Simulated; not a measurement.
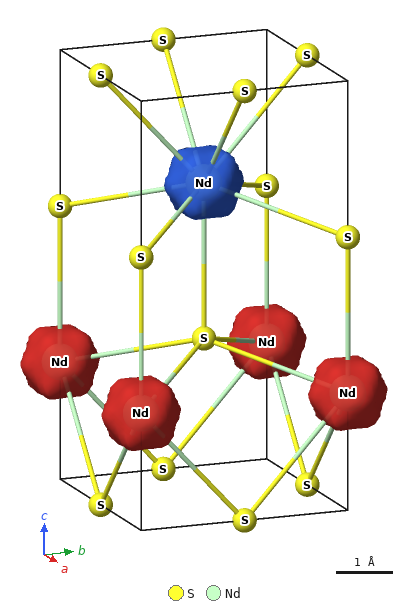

NdS2. Isosurfaces of the magnetisation density (up minus down) at +0.6 (red) and −0.6 e/Å³ (blue), seen slightly off an axis. Sticks mark near contacts.

Space group P4/nmm; the SCF solution may not be the lowest one; Hubbard U of 3.9 eV on Nd f only; spin-polarised.

Level of theory: DFT, PBE+U, PAW, plane waves, scalar-relativistic.

The density is the valence pseudo-density of a PAW calculation; it isn't the true density close to the nuclei.

Which atoms carry the moments, and with what signs?

Answer. The spin density sits on Nd: +3.0 μB and −3.0 μB in one cell of 6 atoms: antiferromagnetic in this solution, which needn't be the ground state, with nearest magnetic neighbours parallel and the sign changing further off. The cell of the calculation (6 atoms) carries 0.0 μB of net spin moment.

A run of the calculation behind this (6 atoms in its input) took 40 s of wall time on 2 threads of Intel Xeon Platinum 8259CL (Skylake/Cascade Lake), with a peak memory of 0.59 GiB. The host was shared with other jobs. The program was a development build.
